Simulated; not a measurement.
Fe3Co: single-point calculation (part 2 of 2)

Continued. System: Fe3Co (P4/mmm, 4 atoms in the cell). Method: DFT PBEsol, scalar-relativistic, plane waves, PAW, spin-polarised; cutoff 420 eV, 10×10×14 k-mesh, Gaussian smearing of 0.1 eV, collinear spins. The structure derives from a Materials Project entry. It belongs to a series of runs on one base structure; here: ferrimagnetic in the cell, signs +---.

Geometry of the input (Å; fractional positions):
```
4.0236  0.0000  0.0000
0.0000  4.0236  0.0000
0.0000  0.0000  2.8277
Fe 0.5000  0.5000  0.0000
Fe 0.5000  0.0000  0.5000
Fe 0.0000  0.5000  0.5000
Co 0.0000  0.0000  0.0000
```

## Output, continued
```
--- Per-component energies (eV) ---
  E_band       = -910.681320
  E_kinetic    = 1502.550124
  E_local      = -9129.736631  (includes V_loc(G=0)·N_el)
  E_nonlocal   = 1114.543272
  E_hartree    = 3818.045162
  E_xc         = -508.270970
  E_vxc        = -657.686273  (∫ρ·V_xc dr)
  E_paw        = -5485.674999  (= ΣΔE_a)
  E_vpaw       = -1376.444478  (= ΣTr[D̂ρ^β])
  E_aug_tail   = 0.002323  (compensation charges beyond the density's cutoff)
  E_ewald      = -9750.549235
  E_core_change = 0.726024  (= ΣΔE_core)
  E_smearing   = -0.037136  (= −TS)
  E_closure    = -0.000000  (closes the sum)
  Σ components = -18438.402064   (vs F -18438.402064, Δ=0.00e0)
--- Forces (eV/Å), atoms counted from 1 ---
  atom   1  Fe     0.00000000     0.00000000     0.00000000
  atom   2  Fe     0.00000000     0.00000000     0.00000000
  atom   3  Fe     0.00000000    -0.00000000     0.00000000
  atom   4  Co    -0.00000000     0.00000000     0.00000000
  max |Σ_I F_I| component: 8.99e-29 eV/Å
--- Stress (GPa, compression-positive) ---
      -10.108411       0.000000       0.000000
        0.000000     -10.108411       0.000000
        0.000000       0.000000     -10.019732
  P = ⅓ Tr σ = -10.0789 GPa (-100.789 kbar)
--- Band table (eV; the first three rows and the last of 336) ---
  k-point 0 ↑: bands = ["-75.6447", "-69.6864", "-67.2570", "-67.2470", "-39.1114", "-39.1114", "-39.0122", "-35.8915", "-35.8915", "-35.8195", "-33.5693", "-33.5693", "-33.4317", "-33.4269", "-33.3912", "-33.3912", "9.5033", "13.6071", "13.8189", "14.0838", "14.5219", "15.5305", "15.5305", "16.7578", "16.8762", "16.8762", "17.6921", "17.9262", "18.3540", "18.3540", "18.9352", "18.9763", "18.9881", "19.6123", "19.6123", "19.6736", "19.6740", "19.9545", "19.9545", "25.9020", "25.9383", "27.7103", "27.7103", "27.9435", "33.9671", "34.1379", "36.0798", "36.0798"]
  k-point 1 ↑: bands = ["-75.6445", "-69.6861", "-67.2567", "-67.2467", "-39.1110", "-39.1110", "-39.0144", "-35.8905", "-35.8905", "-35.8226", "-33.5697", "-33.5697", "-33.4358", "-33.4306", "-33.3911", "-33.3911", "9.6100", "13.6809", "13.8845", "14.1282", "14.5711", "15.5086", "15.5086", "16.7866", "16.8648", "16.8648", "17.6859", "17.9341", "18.0538", "18.0538", "18.9358", "18.9643", "19.0073", "19.5550", "19.5550", "19.6442", "19.6760", "20.3091", "20.3091", "25.9062", "25.9427", "27.2714", "27.9313", "27.9313", "33.9894", "34.6027", "35.5148", "35.5148"]
  k-point 2 ↑: bands = ["-75.6440", "-69.6852", "-67.2561", "-67.2459", "-39.1099", "-39.1099", "-39.0206", "-35.8878", "-35.8878", "-35.8313", "-33.5711", "-33.5711", "-33.4473", "-33.4408", "-33.3909", "-33.3909", "9.9257", "13.8881", "14.0708", "14.2586", "14.7120", "15.4476", "15.4476", "16.8305", "16.8305", "16.8711", "17.5389", "17.5389", "17.6640", "17.9525", "18.8208", "19.0499", "19.0614", "19.2928", "19.2928", "19.5577", "19.6827", "21.1196", "21.1196", "25.7638", "25.9594", "25.9621", "28.5556", "28.5556", "34.0581", "34.2682", "34.2682", "35.2390"]
  k-point 167 ↓: bands = ["-77.7042", "-69.6723", "-69.6723", "-67.3604", "-41.1112", "-41.1112", "-41.0843", "-35.8935", "-35.8935", "-35.8918", "-35.8835", "-35.8232", "-35.8064", "-33.6022", "-33.6022", "-33.5686", "13.1543", "13.2733", "13.3052", "13.3052", "14.5458", "14.9159", "14.9159", "15.0814", "16.5819", "16.6465", "17.1692", "17.1692", "17.2400", "17.2400", "18.1263", "18.2699", "18.3550", "18.3550", "18.4920", "18.9512", "18.9512", "19.1289", "19.4291", "19.5163", "25.0183", "25.4485", "25.4485", "25.6116", "35.8090", "35.8618", "35.8618", "36.0860"]
--- Löwdin populations: 4 sites ---
  site symbol       q [e]    m [muB]
     0     Fe     15.7510     2.1160
     1     Fe     15.7932    -2.1665
     2     Fe     15.7932    -2.1665
     3     Co     16.7178    -1.6844
  spilling = 0.014534 (of n_electrons = 65.000000)
```

## File populations.tsv
```
# site	symbol	l	j	q_up	q_dn
# orbitals = lowdin
# n_electrons = 65.000000
# spilling = 0.014534
0	Fe	0_3S	-	0.992746	0.993518
0	Fe	0_4S	-	0.492089	0.464912
0	Fe	1_3P	-	2.997974	2.998176
0	Fe	2_3D	-	4.450665	2.360914
1	Fe	0_3S	-	0.993784	0.993198
1	Fe	0_4S	-	0.471564	0.469454
1	Fe	1_3P	-	2.998398	2.998421
1	Fe	2_3D	-	2.349606	4.518818
2	Fe	0_3S	-	0.993784	0.993198
2	Fe	0_4S	-	0.471564	0.469454
2	Fe	1_3P	-	2.998398	2.998421
2	Fe	2_3D	-	2.349606	4.518818
3	Co	0_3S	-	0.993723	0.993600
3	Co	0_4S	-	0.484337	0.462621
3	Co	1_3P	-	2.998382	2.998851
3	Co	2_3D	-	3.040234	4.746037
```

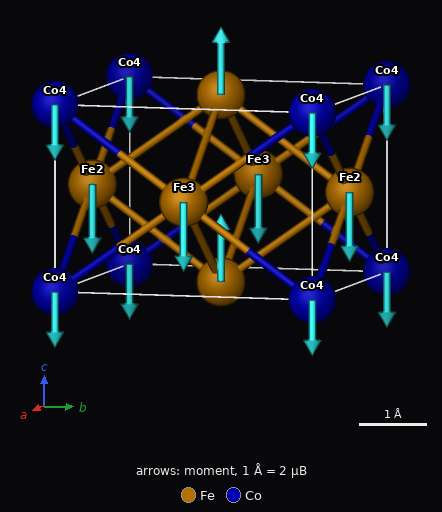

**Figure 1.** Magnetic moments of the sites as teal arrows (ball-and-stick view of the cell of the calculation, seen slightly off an axis; atoms are numbered from 1 in the order of the input); small moments hardly show. The run is collinear, so the axis drawn is arbitrary. Site moments: Fe2, Fe3 (−2.12 μB); Fe1 (2.07 μB); Co4 (−1.71 μB). They are counted near the atoms and needn't add up to the moment of the cell.

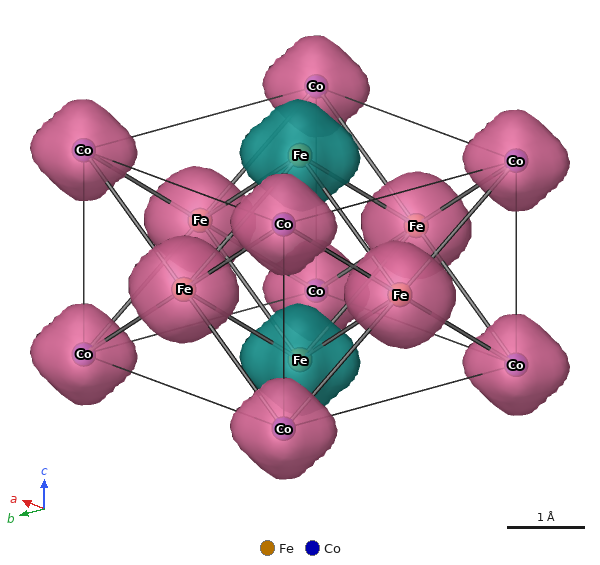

**Figure 2.** Isosurfaces of the spin density (up minus down) at +0.4 (teal) and −0.4 e/Å³ (pink), seen at an oblique angle. Sticks mark near contacts. The outline is the cell set on symmetry axes of the magnetic structure. The largest spin moments sit on Fe: +2.1 μB and −2.1 μB (×2); Co: −1.7 μB in one cell of 4 atoms: ferrimagnetic. The cell of the calculation (4 atoms) carries 3.8 μB net. The plotted fields are those of the smooth pseudo-waves, so they aren't physical inside the PAW spheres.

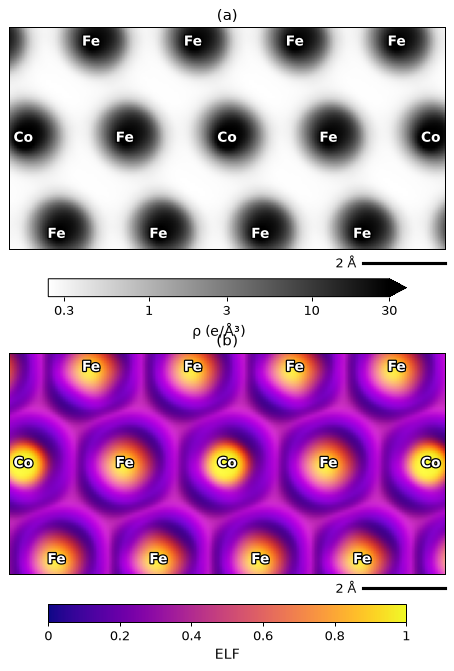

**Figure 3.** (a) valence charge density (pseudo); (b) electron localisation function on the (111) plane of the conventional cell of the magnetic structure. Fe–Fe (2.46 Å): ρ is about 0.36 e/Å³ halfway; the ELF is about 0.30 at the midpoint; no localised pair between them. Fe–Co (2.46 Å): ρ at the midpoint is about 0.36 e/Å³; the ELF is about 0.25 at the midpoint; no shared electron pair. Away from the nuclei the density in this plane falls to 0.24 e/Å³ at its lowest. The strong features right at Fe and Co lie inside the PAW spheres (semicore, d or f shells) and say nothing about bonding.

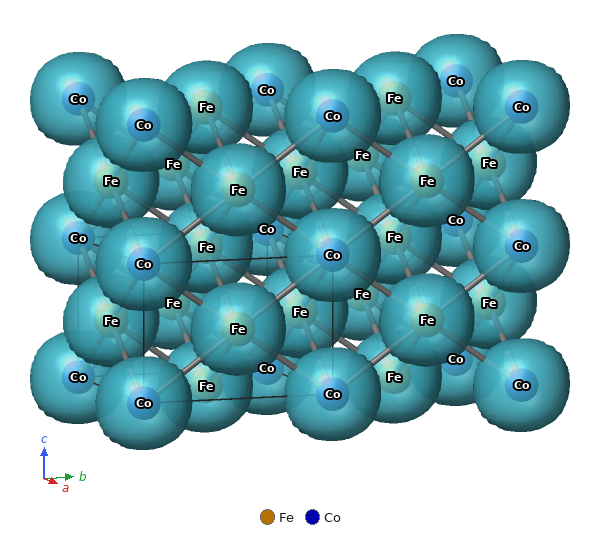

**Figure 4.** Isosurface of the valence electron density at 0.5 e/Å³ (cyan), seen slightly off an axis. Sticks mark near contacts. The outline is the cell set on symmetry axes of the magnetic structure. At this value the density breaks into separate islands; it holds about 85 % of the electrons treated as valence (semicore included). It is pinched off along the Fe–Fe (2.46 Å) and Fe–Co (2.46 Å) contacts. On the grid the lowest density along these lines, outside the cores, is 0.36 e/Å³ (Fe–Fe, 2.46 Å) and 0.36 e/Å³ (Fe–Co, 2.46 Å).

## Results in brief

```csv
quantity,value
outcome,converged
space group (tolerance 0.01 Å),P4/mmm (123)
electrons treated,65
free energy,−18438.4021 eV
Fermi energy,18.386 eV
gap on the k-point mesh,none (metallic)
net moment of the cell,−3.76 μB
integrated absolute moment,8.29 μB
pressure,−10.08 GPa
largest force (length of the vector),under 0.001 eV/Å
wall time,88 s
peak memory,0.76 GiB
```

## Remarks

The cell is under a tension of 10.1 GPa at this level, so it is not at its volume of zero pressure.

Hardware used: one thread of Intel Xeon Platinum 8488C (Sapphire Rapids). The host was shared, and the program was a development build.
